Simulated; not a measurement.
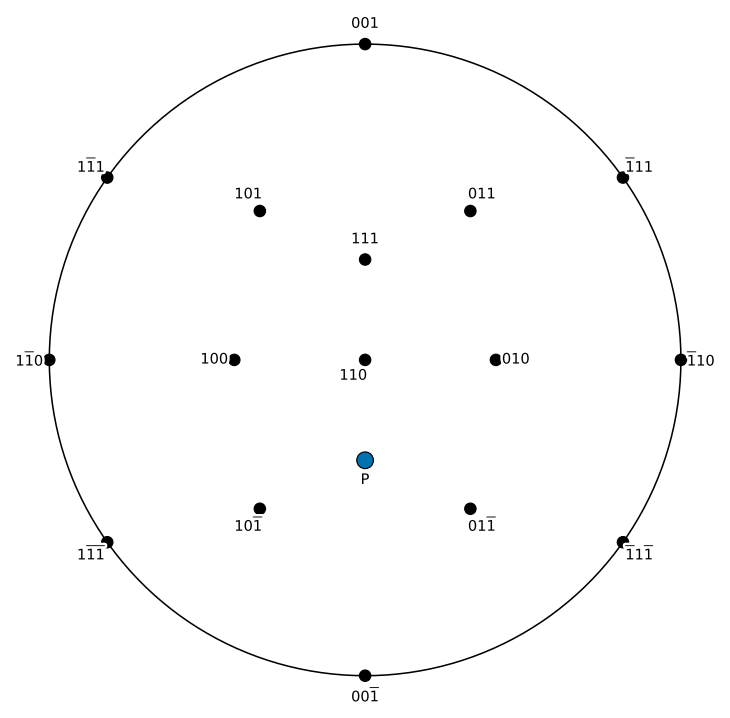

Stereographic projection of plane normals (upper hemisphere) centred on (1 1 0). Crystal: GaP, the input geometry of an electronic-structure calculation (not necessarily at equilibrium). All values are computed from the atomic coordinates in the standard setting (tolerance 0.002 Å).

a = 5.505 Å, b = 5.505 Å, c = 5.505 Å, α = 90.00°, β = 90.00°, γ = 90.00°.

Index the pole marked P.

Answer. P is (1 1 −1), 35.3° from the centre.

What is the angle between the normals of (0 0 1) and (1 1 1), and what are their d_hkl = 1/|g|?

Answer. 54.7°; d = 5.505 Å and 3.178 Å.

Run time: a run of the PBE single point behind this took 2 s of wall time on 4 threads of Intel Xeon 6975P-C (Granite Rapids). Shared host; development build.
